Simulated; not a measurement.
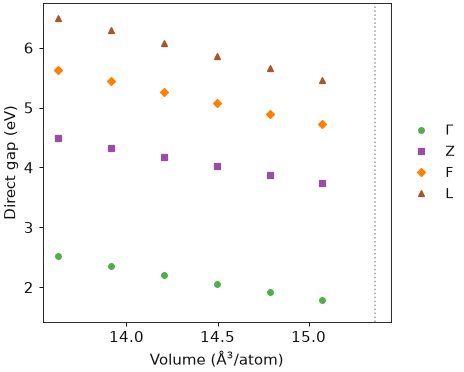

Direct gap at each named k point. In reduced coordinates of the cell that was run, Z is (0.5, 0.5, 0.5), F is (0.5, 0.5, 0) and L is (0.5, 0, 0). One run is left out (dotted line).

System: SnO$_{2}$, space group R-3m (No. 166), 3 atoms in the primitive cell. The cell is scaled at fixed shape and fractional positions. At 14.50 Å³/atom, a = 3.234 Å, c = 14.402 Å (hexagonal axes). PBE, all-electron LAPW, no spin polarisation, no spin-orbit coupling, 10×10×10 k mesh, Fermi-Dirac smearing of 0.05 eV.

| volume | Γ (eV) | Z (eV) | F (eV) | L (eV) | pressure (GPa) |
| --- | --- | --- | --- | --- | --- |
| 13.63 Å³/atom | 2.53 | 4.50 | 5.63 | 6.50 | 9.4 |
| 13.92 Å³/atom | 2.36 | 4.33 | 5.44 | 6.29 | 5.7 |
| 14.21 Å³/atom | 2.20 | 4.18 | 5.25 | 6.08 | 2.4 |
| 14.50 Å³/atom | 2.05 | 4.03 | 5.07 | 5.87 | −0.6 |
| 14.79 Å³/atom | 1.91 | 3.88 | 4.90 | 5.66 | −3.2 |
| 15.08 Å³/atom | 1.78 | 3.75 | 4.73 | 5.46 | −5.6 |

What does the missing run, at 15.37 Å³/atom, give?

Answer. Fits through the other points against the logarithm of the volume give 1.63 eV at Γ, 3.60 eV at Z, 4.56 eV at F and 5.26 eV at L (straight lines). The run itself gives 1.66, 3.62, 4.57 and 5.27 eV, within 0.03 eV of the estimates.

The smallest gap over all k points computed is 2.36, 2.21, 2.07, 1.94, 1.82, 1.71 and 1.59 eV in turn; it lies up to 0.16 eV under the lowest value plotted. LDA, GGA and most meta-GGA functionals understate gaps. The usual form of SnO2 is rutile.

Time and hardware: 7 timed runs behind this (PBE single point; inputs of 3 atoms) needed 39 to 44 s of wall time each (median 40 s), on 2 threads of AMD EPYC 7R43 (Zen 3). Launch command: `dft run input.yaml --threads 2 --pin off --max-ram 6144MiB --backend cpu --events-out ev --progress --plain --runs-dir out`. The hosts were shared with other jobs. The program was a development build.
